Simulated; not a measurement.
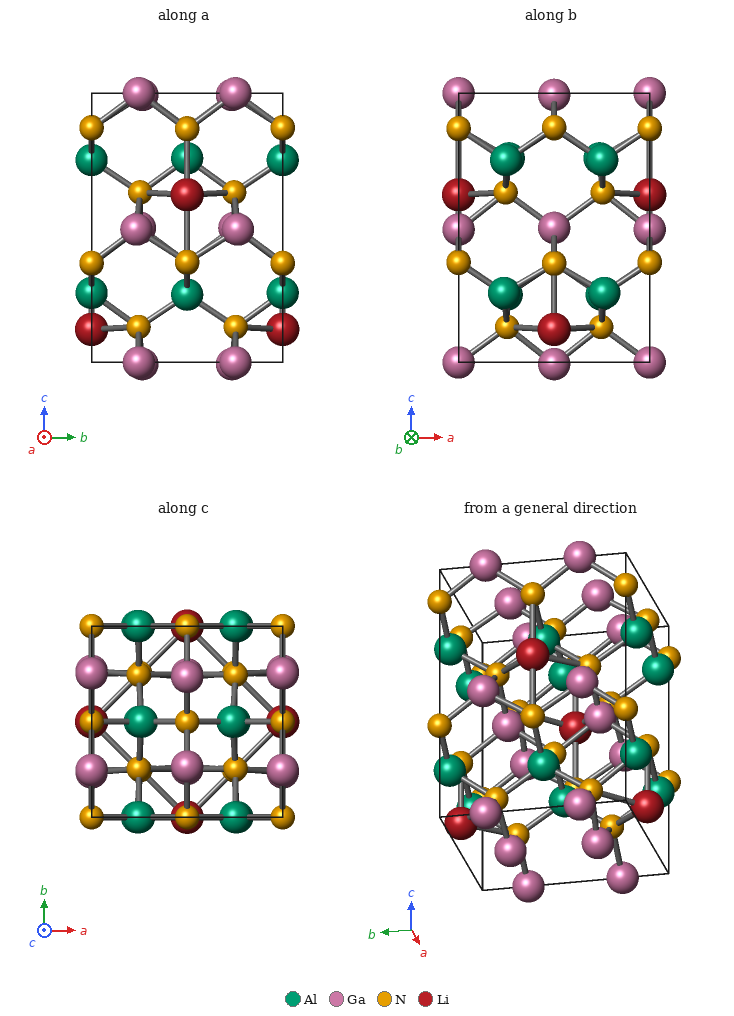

The crystal in a ball-and-stick representation, seen along the a axis, along the b axis, along the c axis and from a general direction. The wireframe shows the conventional unit cell.

The cell is given by a = 6.337 Å, b = 6.337 Å, c = 8.926 Å, α = 90.00°, β = 90.00°, γ = 90.00°.

The composition is LiAl₄Ga₄N₈.

Q: Give the crystal system and centring.

A: Body-centred orthorhombic.

Q: Which atoms are bonded to Ga?

A: Each Ga has four N in a distorted tetrahedral arrangement at about 1.9 to 2.0 Å.

Q: What are the neighbours of Al?

A: Four N in a distorted tetrahedral arrangement at about 1.8 to 1.9 Å.

Q: Describe the bonded network.

A: The bonds build a three-dimensional framework.

Provenance: a structure listed in the Materials Project, repeated into a supercell with a point defect put in. Later steps of the study changed the cell or its atoms. The atoms were relaxed in a fixed cell with DFT PBE, scalar-relativistic, plane waves, PAW.

Time and hardware: the PBE relaxation behind this (17 atoms in its input) took 27 s (wall time) on 4 threads of AMD EPYC 7R43 (Zen 3), with a peak memory of 0.74 GiB. The host was shared, so the time is rough. The program was a development build.
